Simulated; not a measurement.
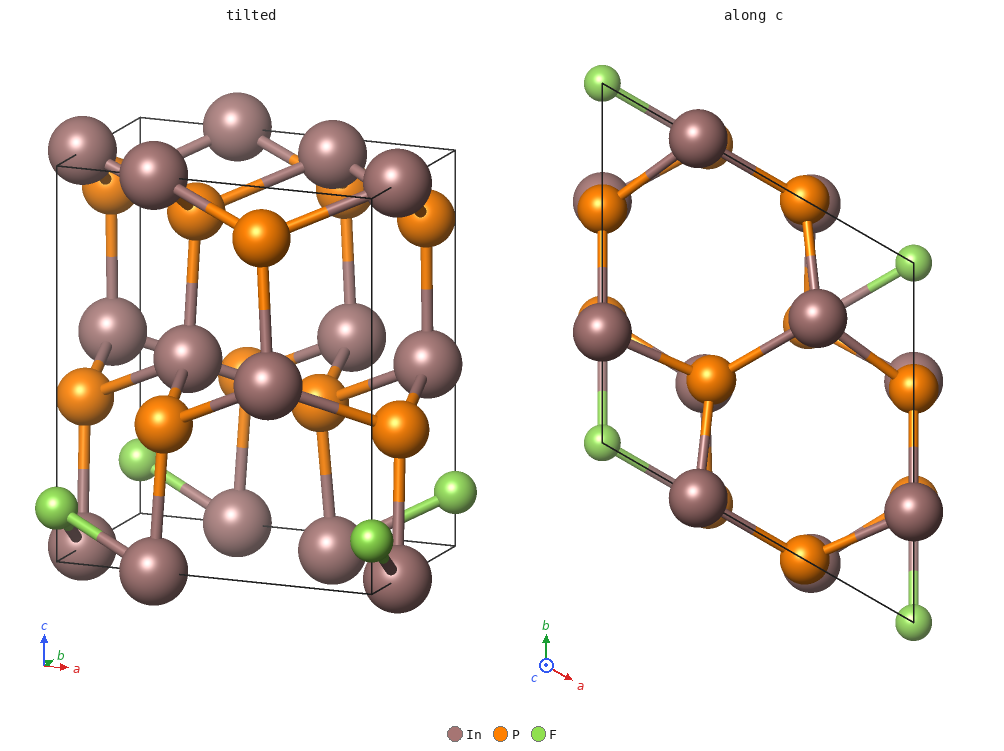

The figure gives a ball-and-stick picture of the atoms, viewed slightly off an axis and along the c axis. The conventional unit cell is outlined; an atom on or near a face, edge or corner is repeated at each equivalent position. Cell: a = 7.186 Å, b = 7.186 Å, c = 6.811 Å, α = 90.00°, β = 90.00°, γ = 120.00°.

The material is In₆P₆F. It belongs to space group P31m (No. 157) and has a primitive hexagonal lattice. In the cell are 6 In, 6 P, 1 F, which makes 1 formula unit. The P atoms are each bonded to four In in a distorted tetrahedral arrangement at about 2.5 to 2.6 Å. The neighbours of F are three In in a trigonal pyramidal arrangement at about 2.4 Å. In takes two kinds of site: 3c with four P in a tetrahedral arrangement at about 2.5 Å; 3c with four P and one F in a distorted trigonal bipyramidal arrangement (about 2.5 to 2.6 Å to P, 2.4 Å to F). The bonds build a three-dimensional framework.

Provenance: a structure listed in the Materials Project, repeated into a supercell with a point defect put in. Later steps of the study changed the cell or its atoms. It was the input of a calculation with the program.

The PBEsol path search behind this (13 atoms in its input) needed 79 s (wall time) on 4 threads of Intel Xeon at 2.8 GHz (Skylake/Cascade Lake), with a peak memory of 1.4 GiB. Command: `dft run input.yaml --threads 4 --pin off --max-ram 8192MiB --backend cpu --events-out ev --progress --plain --runs-dir out`. The host was shared, and the program was a development build.
